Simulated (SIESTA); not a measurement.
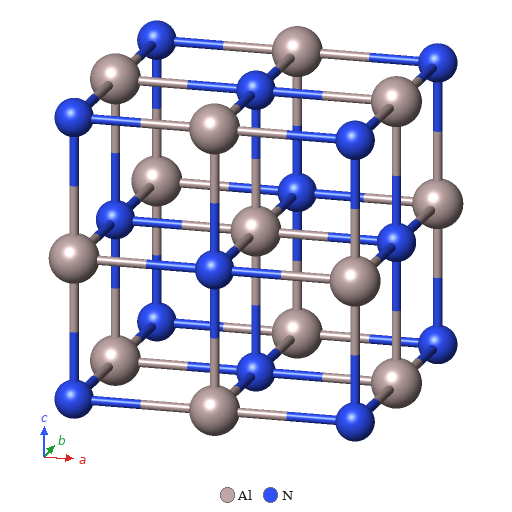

System: AlN, space group Fm-3m (No. 225). The picture shows the conventional cell.

Starting cell:
```
CELL_PARAMETERS angstrom
0.00000 2.03452 2.03452
2.03452 0.00000 2.03452
2.03452 2.03452 0.00000
ATOMIC_POSITIONS crystal
Al 0.50000 0.50000 0.50000
N 0.00000 0.00000 0.00000
```

How it was computed, with SIESTA 5.4.2: DFT in numerical atomic orbitals with pseudopotentials, no spin polarisation; energies at scaled volumes of the given cell, shape and fractions fixed, counted from the fit's minimum, third-order Birch-Murnaghan fit. Level: LDA.

- k mesh: 11×11×11
- occupations: Fermi–Dirac
- smearing width: 0.05 eV
- potentials: PseudoDojo 0.4 standard, converted to PSML, two zetas on semicore shells
- program settings: basis DZP, mesh cutoff 800 Ry

Describe the result: the energy and pressure against volume. The volume takes the values 7.9161, 8.0845, 8.2530, 8.4214, 8.5898, 8.7583, 8.9267 Å³/atom.

A third-order Birch–Murnaghan fit gives V0 = 8.13 Å³/atom, B0 = 267 GPa and B′ = 3.6. The energy is 4.93 meV/atom at volume 7.9161 Å³/atom and 56.18 meV/atom at 8.9267 Å³/atom; the lowest computed point is at volume 8.0845 Å³/atom (0.23 meV/atom), and no other minimum shows. The pressure falls from 7.60 GPa at volume 7.9161 Å³/atom to −21.03 GPa at 8.9267 Å³/atom, and changes sign near 8.13 Å³/atom.

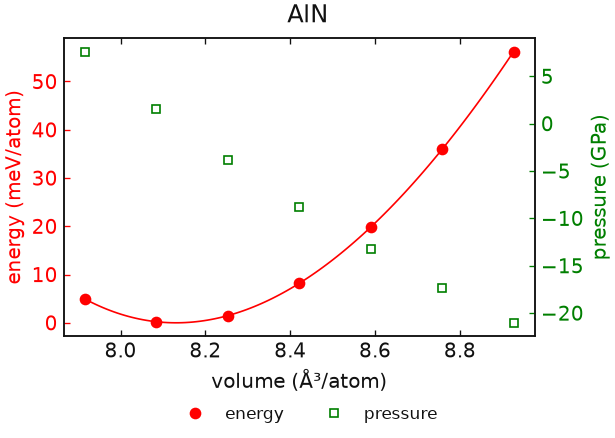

Keep in mind: mulliken charges mean little with such far-reaching orbitals.

Time and hardware: the LDA equation of state behind this (2 atoms in its input) took 9.4 min on one thread of Intel Xeon 6975P-C (Granite Rapids). The host was shared with other jobs.
